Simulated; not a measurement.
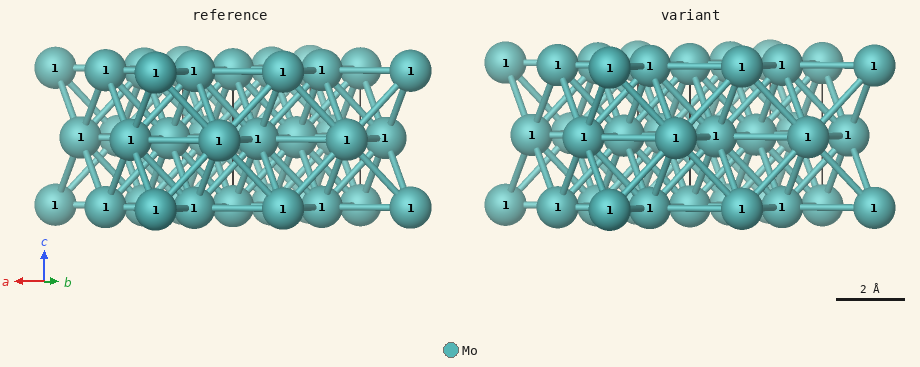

Left: a symmetric starting cell of Mo. Right: the same structure after one change, at the same scale. The picture is a ball-and-stick view of the conventional cell (4 times the calculation's cell), repeated 2 × 2 × 1 with one cell outlined, seen from a free direction. Lengths and directions refer to the drawn axes.

All numbers below come from DFT PBEsol, scalar-relativistic, plane waves, PAW. Settings: plane-wave cutoff 420 eV; k-point mesh 18 × 18 × 18; occupations gaussian; smearing width 0.1 eV; no spin polarisation.

> Which change leads from the left to the right?

All lengths are scaled by +3.9 % (volume +12.2 %), the atoms keeping their fractional coordinates. No relaxation follows. The starting cell wasn't computed here and needn't be at equilibrium, so the pressure needn't be due to the change alone.

> How do the computed properties respond?

Near-neighbour distances before and after: Mo–Mo 2.850 → 2.961 Å. The space group stays Fm-3m (No. 225). The pressure is −30.5 GPa (not all of it need come from the change, since the unchanged cell can be under pressure at this level too). All forces vanish by symmetry.

Timing: the PBEsol single point behind this took 2.5 s (wall time) on one thread (processor not recorded). The program was a development build.
